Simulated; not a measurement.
The structure in question:

```
B N
1.0
     2.50875    0.00144    0.00000
     1.25312    2.17337    0.00000
     0.00000    0.00000   26.00000
B N
1 1
Direct
  0.49998 0.49998 0.50000
  0.83332 0.83332 0.50000
```

> Characterise the structure given above.

Formula: BN. The cell comprises 1 formula unit: 1 B, 1 N. The polyhedra are BN3 triangles; they share corners. B bonds to three N in a trigonal planar arrangement at 1.45 Å. The N atoms are each bonded to three B in a trigonal planar arrangement at 1.45 Å. The contacts within bonding distance build BN layers parallel to (001).

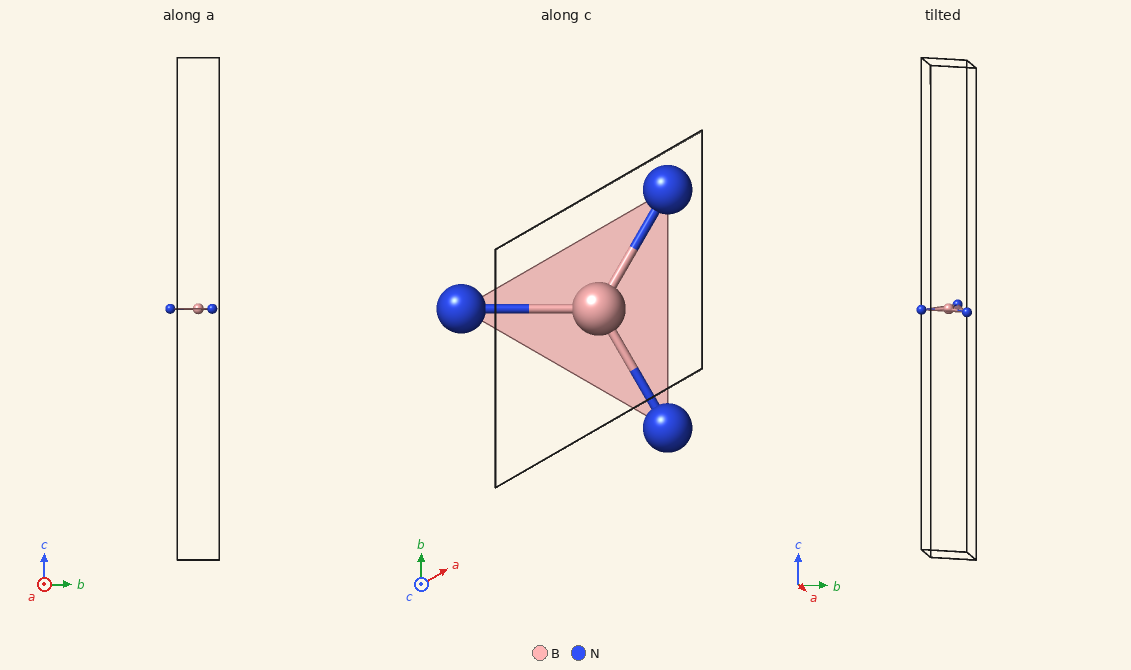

Polyhedral drawing of the structure, looking along the a axis, along the c axis and slightly off an axis. Atoms at the boundary of the simulation cell (the box) are drawn once for each face, edge or corner they touch. Some neighbours outside the box are added. Colours: boron pink, nitrogen blue.

The structure was taken from a structure based on an entry of the Materials Project, from which a slab or single sheet was cut. Earlier steps of the study may have refined or changed the cell and positions. A calculation with the program used it as input.

Timing: the PBE+D3(BJ) single point behind this (2 atoms in its input) took 63 s of wall time on one thread (processor not recorded). The command was `dft run input.yaml --threads 1 --pin off --max-ram 3072MiB --backend cpu --events-out ev --progress --plain --runs-dir out`. The program was a development build.
